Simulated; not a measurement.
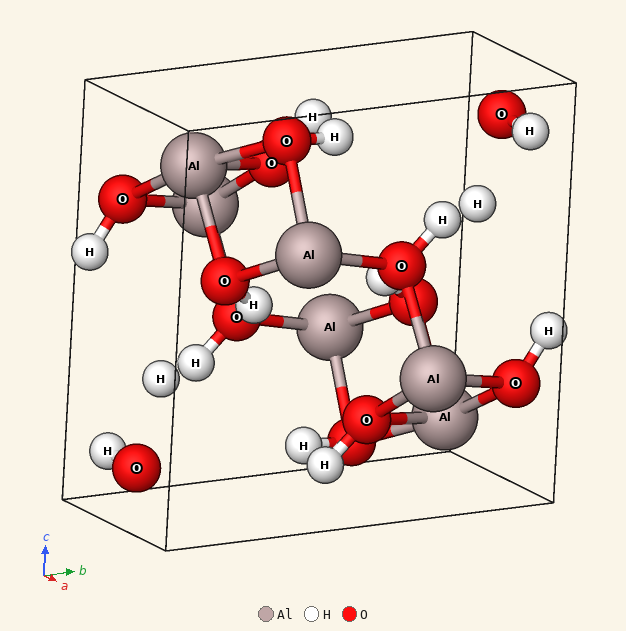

A ball-and-stick rendering, viewed slightly off an axis. One conventional unit cell is outlined, and atoms on its boundary appear in each equivalent place.

The lattice constants are a = 5.060 Å, b = 6.285 Å, c = 7.038 Å, α = 83.38°, β = 80.89°, γ = 81.41°.

The composition is AlH3O3.

Q: What lies around H?

A: Each H has one O at about 1.0 Å.

Q: Describe the bonded network.

A: The contacts within bonding distance build AlH3O3 layers parallel to (011).

Source of the structure: a structure listed in the Materials Project. Earlier steps of the study may have refined or changed the cell and positions. It went into a calculation with the program.

At this level of theory the cell isn't at rest (stretched, at -5 GPa), so its distances can differ from those at equilibrium, the more so the softer the solid.

Run time: the run behind this (28 atoms in its input) needed 2 min on one thread of Intel Xeon Platinum 8259CL (Skylake/Cascade Lake). The host was shared, so the time is rough. The program was a development build.
